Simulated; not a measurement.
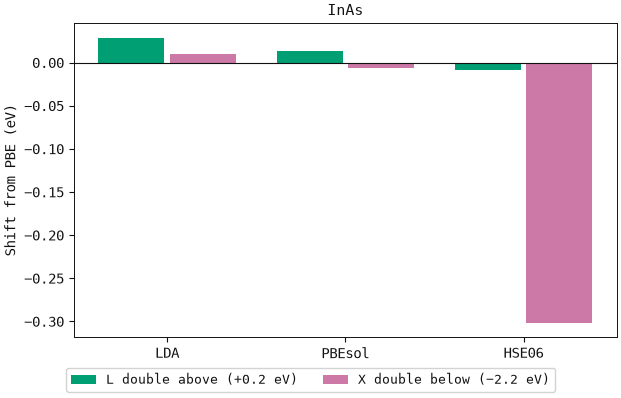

Levels near the Fermi level of rocksalt InAs, space group Fm-3m, 2 atoms in the primitive cell (cubic a = 5.755 Å), a metal, by four methods on one cell, as shifts from PBE. Each level is counted from the Fermi level of its run and named by k point, degeneracy (spin aside) and side; the legend gives its PBE energy.

Which method departs most from PBE, and how?

Answer. HSE06: it moves L double above by −0.01 eV and X double below by −0.30 eV. Exact exchange pushes filled levels down from the Fermi level and so widens the occupied bands. At these levels the other methods stay within 0.03 eV of PBE.

```
method  L double above (eV)  X double below (eV)
   LDA                 0.20                −2.22
   PBE                 0.17                −2.23
PBEsol                 0.18                −2.24
 HSE06                 0.16                −2.54
```

Settings. LDA: built-in PAW, 8×8×8 k mesh, 420 eV cutoff, Fermi-Dirac smearing of 0.05 eV. PBE: built-in PAW, 8×8×8 k mesh, 420 eV cutoff, Fermi-Dirac smearing of 0.05 eV. PBEsol: built-in PAW, 8×8×8 k mesh, 420 eV cutoff, Fermi-Dirac smearing of 0.05 eV. HSE06: built-in PAW, 6×6×6 k mesh, 420 eV cutoff, Fermi-Dirac smearing of 0.05 eV. No run carries moments or holds spin-orbit coupling.

Spin-orbit coupling is left out, which matters for In and As. The usual form of InAs is zincblende. LDA, PBEsol and HSE06: the PAW data sets were made with another functional. HSE06: the k mesh is thin for exact exchange. The meshes or smearings differ, which moves the Fermi levels by some hundredths of an eV or more.

Wall time of the runs with 2 atoms in the input: PBE single point, 0.89 s on 2 threads; PBEsol single point, 0.96 s on 2 threads; LDA single point, 1.2 s on 2 threads; HSE06 single point, 25 s on one NVIDIA H100 GPU, with 2 threads. They ran on 2 threads of various AMD EPYC, Arm Neoverse and Intel Xeon processors, plus one NVIDIA H100 GPU for one of the runs. Each time covers all that its run computed. The hosts were shared, so the times are rough. The program was a development build.
